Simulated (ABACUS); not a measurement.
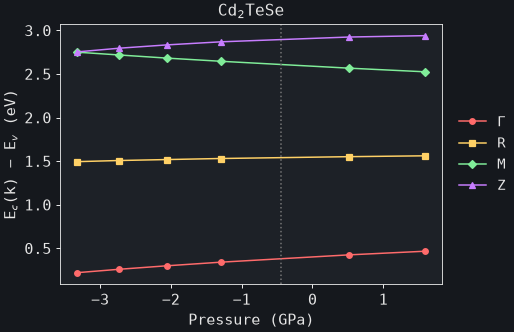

Lowest conduction level at each named k point, counted from the valence-band top at Γ. One run is left out (dotted line).

System: Cd$_{2}$TeSe, space group P-4m2 (No. 115), 4 atoms in the cell. The cell is scaled at fixed shape and fractional positions. At 32.03 Å³/atom, a = 4.500 Å, c = 6.326 Å (tetragonal axes). Computed with ABACUS 3.10.1: PBEsol, PseudoDojo NC SR 0.4.1 PBEsol standard, no spin polarisation, no spin-orbit coupling, 6×6×4 k mesh, 1401 eV cutoff, Fermi-Dirac smearing of 0.05 eV.

| pressure | Γ (eV) | R (eV) | M (eV) | Z (eV) | volume (Å³/atom) |
| --- | --- | --- | --- | --- | --- |
| −3.3 GPa | 0.22 | 1.49 | 2.75 | 2.75 | 33.95 |
| −2.7 GPa | 0.26 | 1.51 | 2.72 | 2.80 | 33.31 |
| −2.1 GPa | 0.30 | 1.52 | 2.68 | 2.83 | 32.67 |
| −1.3 GPa | 0.34 | 1.53 | 2.65 | 2.87 | 32.03 |
| 0.5 GPa | 0.42 | 1.55 | 2.57 | 2.92 | 30.74 |
| 1.6 GPa | 0.47 | 1.56 | 2.52 | 2.94 | 30.10 |

Fill in the row for −0.4 GPa.

Fits through the other points give 0.37 eV at Γ (a straight line), 1.54 eV at R (a straight line), 2.61 eV at M (a straight line) and 2.90 eV at Z (a parabola). The run itself gives 0.38, 1.54, 2.61 and 2.90 eV, within 0.01 eV of the estimates.

What are the pressure coefficients?

Straight lines through the points have slopes of +50 at Γ, +13 at R, −46 at M and +38 at Z (meV per GPa).

LDA, GGA and most meta-GGA functionals understate gaps. The cell comes from a database of computed structures, and whether it is the stable form of this composition wasn't checked. Spin-orbit coupling is left out, which matters for Te and Se.

Run times: 7 timed runs behind this (PBEsol equation of state; inputs of 4 atoms) took 2 to 3 min of wall time each (median 2.7 min), on 4 MPI ranks of Intel Xeon Platinum 8259CL (Skylake/Cascade Lake). Launch command: `OMP_NUM_THREADS=1 mpirun -np 4 abacus > log`. The hosts were shared with other jobs.
